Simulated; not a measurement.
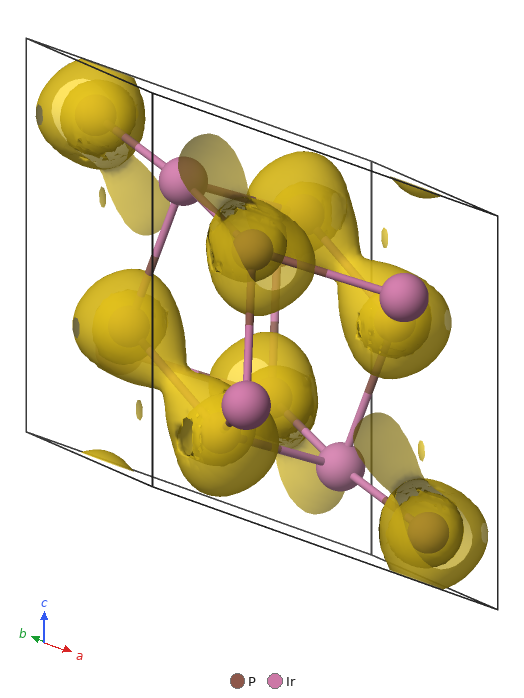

P2Ir. Density of the Kohn–Sham states from −14.4 to −8.7 eV about the valence-band maximum (a separate group of bands), scaled to one electron a cell: yellow surface at 0.015 1/Å³, in the conventional cell seen slightly off an axis.

Space group P2_1/c; the calculation finds a residual pressure of about 3 GPa at this fixed cell. Spin-orbit coupling, left out here, splits and shifts the levels of such heavy elements, by tenths of an eV up to several eV. The cell comes from a database of computed structures, not from a measurement.

Theory: DFT PBE, scalar-relativistic, plane waves, PAW.

In a PAW calculation such maps are meaningful between the atoms, not at the nuclei.

Input

```
crystal:
  lattice:
    - [5.7723350975, 0.0, 0.0]
    - [0.0, 5.80673151, 0.0]
    - [-2.1284997265, 0.0, 5.4731408836]
  atoms:
    - { symbol: P, position: [0.1580067, 0.88188186, 0.87028772] }
    - { symbol: P, position: [0.8419933, 0.38188186, 0.62971228] }
    - { symbol: P, position: [0.8419933, 0.11811814, 0.12971228] }
    - { symbol: P, position: [0.1580067, 0.61811814, 0.37028772] }
    - { symbol: P, position: [0.33432299, 0.37720527, 0.18854639] }
    - { symbol: P, position: [0.66567701, 0.87720527, 0.31145361] }
    - { symbol: P, position: [0.66567701, 0.62279473, 0.81145361] }
    - { symbol: P, position: [0.33432299, 0.12279473, 0.68854639] }
    - { symbol: Ir, position: [0.27186641, 0.49883041, 0.79157869] }
    - { symbol: Ir, position: [0.72813359, 0.99883041, 0.70842131] }
    - { symbol: Ir, position: [0.72813359, 0.50116959, 0.20842131] }
    - { symbol: Ir, position: [0.27186641, 0.00116959, 0.29157869] }
basis:
  ecutwfc: 420
  fft_grid_basis: typed
kpoints:
  mp_grid: { grid: [6, 6, 6] }
hamiltonian:
  xc: pbe
  pseudopotentials: { kind: paw }
scf:
  occupations: { method: gaussian, width: 0.05 }
  n_extra_bands: 12
output:
  forces: true
  stress: false
  eigenvalues: true
  bader: false
  write_density: false
  volumetric_format: npy
  band_densities:
    - { e_range: [-0.92, -0.31] }
    - { e_range: [0.31, 0.92] }
    - { e_range: [-7.6, -5.16] }
    - { e_range: [-5.16, -2.74] }
    - { e_range: [-7.61, -0.29] }
    - { e_range: [-14.68, -9.01] }
  dos:
    e_range: [-30, 8]
    de: 0.02
    method: { smearing: { sigma: 0.03, scheme: gaussian } }
    projected: { site_lists: { Ir: [Ir], P: [P] } }
checkpoint:
  read: start.run
  write: ck
  compress: false
  write_wavefunctions: false
  write_every: 100000
```

Launched as:

```sh
dft run input.yaml --threads 4 --pin off --max-ram 8192MiB --backend cpu --events-out ev --progress --plain --runs-dir out
```

The picture shows the conventional cell (a = 5.77 Å, b = 5.81 Å, c = 5.87 Å, α = 90.00°, β = 111.25°, γ = 90.00°).

Question: Which atoms and orbitals make up these states?

Answer: Löwdin projections on the PAW files' atomic orbitals give P 3s (65 %), P 3p (15 %) and Ir 5d (10 %).
- In space (atomic cells sized by Bader volumes) the density divides as P about 80 % and Ir about 20 %.
- The group holds 16 electrons when full, in the cell of the calculation (12 atoms).

The run took 32 s on 4 threads of Arm Neoverse N1, on a shared host, peak memory 1 GiB.
